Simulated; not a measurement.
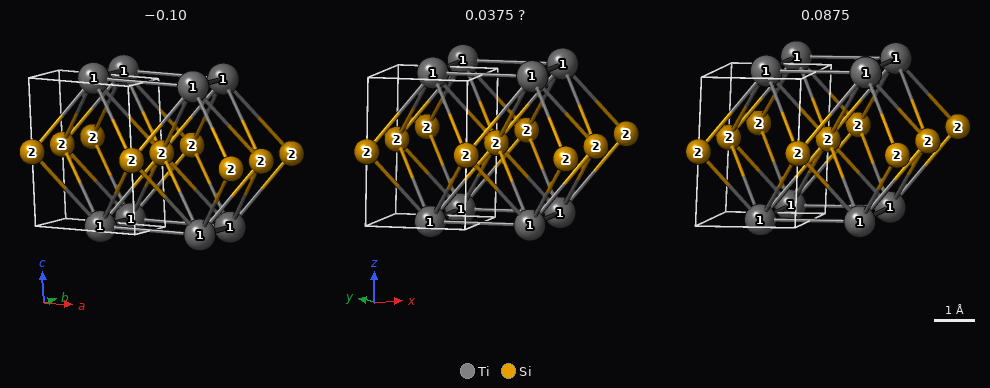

Energy scan for a crystal of TiSi (Cmmm), in which the cell is strained in shear in the xz plane, with the atoms kept at their fractional coordinates. x, y and z are the Cartesian axes of the input. The picture is a ball-and-stick view of the cell of the calculation, repeated 2 × 2 × 1 with one cell outlined, seen slightly off an axis.

Theory: DFT r2SCAN, scalar-relativistic, plane waves, PAW. Settings: plane-wave cutoff 500 eV; k-point mesh 18 × 18 × 12; occupations gaussian; smearing width 0.15 eV; no spin polarisation. Energies (free energies at the smearing named) are counted from the cell as listed in its source, which wasn't relaxed.

```
engineering shear strain  E − E(ref) (meV/atom)
                 −0.1000                   71.7
                 −0.0500                   17.8
                  0.0000                    0.0
                  0.0125                    1.1
                  0.0250                    4.5
                  0.0375                      ?
                  0.0625                   27.9
                  0.0750                   40.2
                  0.0875                   54.8
```

Fill in the missing row.

Answer. A straight line between the two neighbours gives 12.3 meV/atom. A cubic through the four nearest rows (0.0125, 0.0250, 0.0625, 0.0750) gives, with Lagrange weights, (−0.3000)(1.1) + (1.0000)(4.5) + (0.5000)(27.9) + (−0.2000)(40.2) = 10.1 meV/atom. The calculation gives 10.0 meV/atom, so the cubic is 0.1 meV/atom too high and the straight line 2.3 meV/atom too high, as the curve bends upwards here.

The whole profile:

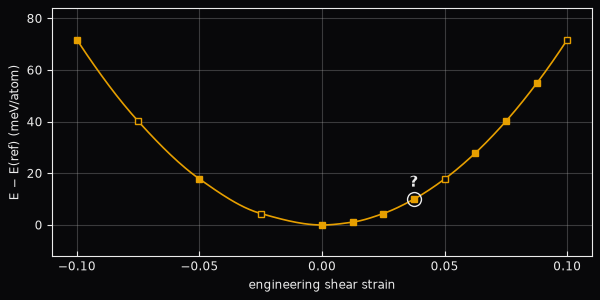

Run times: 9 of the runs behind this (r2SCAN single point; inputs of 2 atoms) needed 48 to 73 s of wall time each (median 60 s), on one thread of Intel Xeon Platinum 8259CL (Skylake/Cascade Lake). Launch command: `dft run input.yaml --threads 1 --pin off --max-ram 2560MiB --backend cpu --events-out ev --progress --plain --runs-dir out`. The hosts were shared, so the times are rough. The program was a development build.
